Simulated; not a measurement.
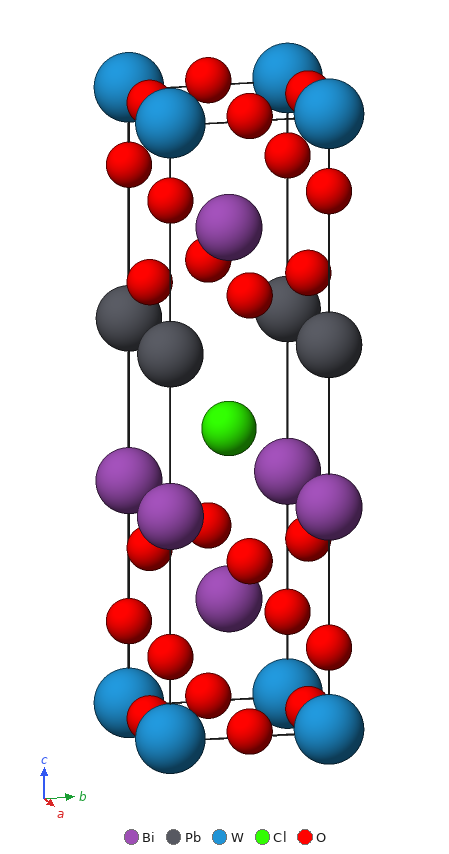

The crystal in a spheres-only representation, seen slightly off an axis. The frame is the conventional unit cell; atoms at its boundary are shown with their periodic copies.

Question: Count the atoms and give the formula.

Answer: Bi$_{3}$PbWClO$_{8}$. The cell holds 3 Bi, 1 Pb, 1 W, 1 Cl, 8 O, counting shared atoms by their share.

Question: What are the crystal system and the lattice centring?

Answer: Primitive tetragonal.

Question: Give the space group.

Answer: P4mm (No. 99).

Its origin is a structure listed in the Materials Project. Earlier steps of the study may have refined or changed the cell and positions. It was the input of a calculation with the program.

At this level of theory the cell isn't at rest (stretched, at -6 GPa and force components up to 1.4 eV/Å), so its distances can differ from those at equilibrium, the more so the softer the solid.

The run behind this (14 atoms in its input) took 84 s (wall time) on one thread of Arm Neoverse V2. The host was shared, so the time is rough. The program was a development build.
